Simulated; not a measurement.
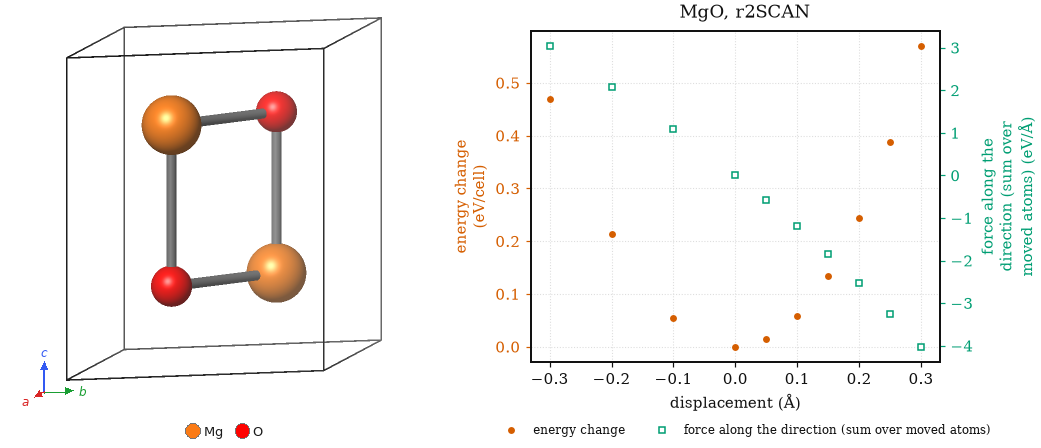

Plotted: energy change and force along the direction (sum over moved atoms) against displacement for MgO, space group P6_3/mmc (No. 194). The cell is drawn beside the plot.

The given structure:
```xyz
4
Lattice="3.4841 0.0000 0.0000 -1.7421 3.0173 0.0000 0.0000 0.0000 4.1857" Properties=species:S:1:pos:R:3 pbc="T T T"
Mg    1.7421    1.0058    3.1393
Mg    0.0000    2.0115    1.0464
O     1.7421    1.0058    1.0464
O     0.0000    2.0115    3.1393
```

How it was computed, with an electronic-structure code: one atom of a crystal moved along a line, all else fixed, by plane-wave density functional theory with PAW datasets, free energies less that of the undisturbed cell; scalar-relativistic. Level: r2SCAN, no spin polarisation.

- wave cutoff: 500 eV
- k mesh: 6×6×6
- occupations: Gaussian
- smearing width: 0.05 eV
- k shift: (0, 0, 0) (mesh steps)
- start: relaxed
- moved atom: 3
- direction: (0, −0.693, −0.721) (Cartesian unit vector)

Does the undistorted structure sit at the bottom of the curve?

Yes: the energy rises on both sides of the starting structure, which is therefore a minimum along this path.

Read off the course of the force along the direction (sum over moved atoms).

It falls from 3.04 eV/Å at displacement −0.30 Å to −4.02 eV/Å at 0.30 Å, and changes sign near 0.00 Å.

Run times: 10 of the runs behind this (r2SCAN single point; inputs of 4 atoms) took 4.6 to 14 s of wall time each (median 12 s), on one thread of Arm Neoverse V2. Launch command: `dft run input.yaml --threads 1 --pin off --max-ram 2560MiB --backend cpu --events-out ev --progress --plain --runs-dir out`. The hosts were shared, and the program was a development build.
